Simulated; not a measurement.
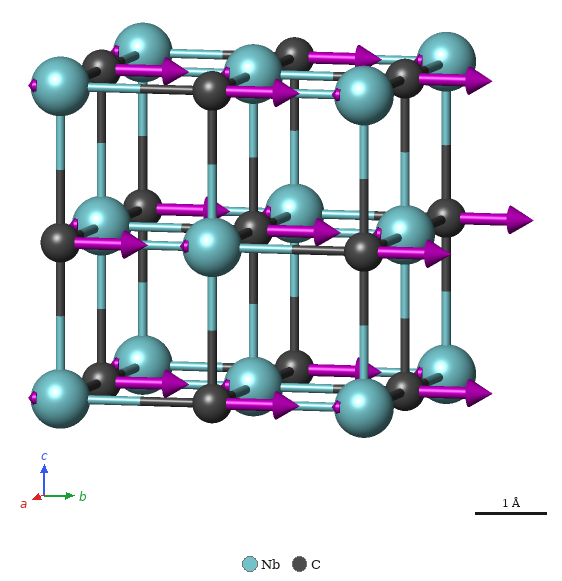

One vibrational mode of solid NbC at the zone centre. Displacements are drawn as purple arrows; their common scale and sign are arbitrary. The picture is a ball-and-stick view of the conventional cell (4 times the calculation's cell), seen slightly off an axis. Lengths and directions refer to the drawn axes.

Level of theory: DFT PBEsol, scalar-relativistic, plane waves, PAW.

The input:
```yaml
crystal:
  lattice:
    - [0.0, 2.2254180294, 2.2254180294]
    - [2.2254180294, 0.0, 2.2254180294]
    - [2.2254180294, 2.2254180294, 0.0]
  atoms:
    - { symbol: Nb, position: [0.0, 0.0, 0.0] }
    - { symbol: C, position: [0.5, 0.5, 0.5] }
basis:
  ecutwfc: 420
kpoints:
  mp_grid: { grid: [16, 16, 16] }
hamiltonian:
  xc: pbesol
scf:
  occupations: { method: fermi_dirac, width: 0.15 }
output:
  eigenvalues: true
phonons:
  method: dfpt
  eigenvectors: true
```

Run as
```bash
dft run input.yaml --threads 1 --pin off --max-ram 4096MiB --backend cpu --events-out ev --progress --plain --runs-dir out
```

The frequencies depend somewhat on the k-mesh and the smearing.

Describe the mode and give its frequency.

Answer. This is the T₁u mode (triply degenerate; one member of the set is drawn) at 539 cm⁻¹, the only optical level, infrared-active by symmetry. The C sublattice moves against the Nb sublattice, along b; it stretches short C–Nb bonds (2.23 Å); the kinetic energy is shared as C 89 %, Nb 11 %. In this calculation the crystal has no gap, so free carriers would screen its infrared response.

Cost: the PBEsol phonon run behind this took 28 s of wall time on one thread of Arm Neoverse V2, with a peak memory of 0.59 GiB. The host was shared, and the program was a development build.
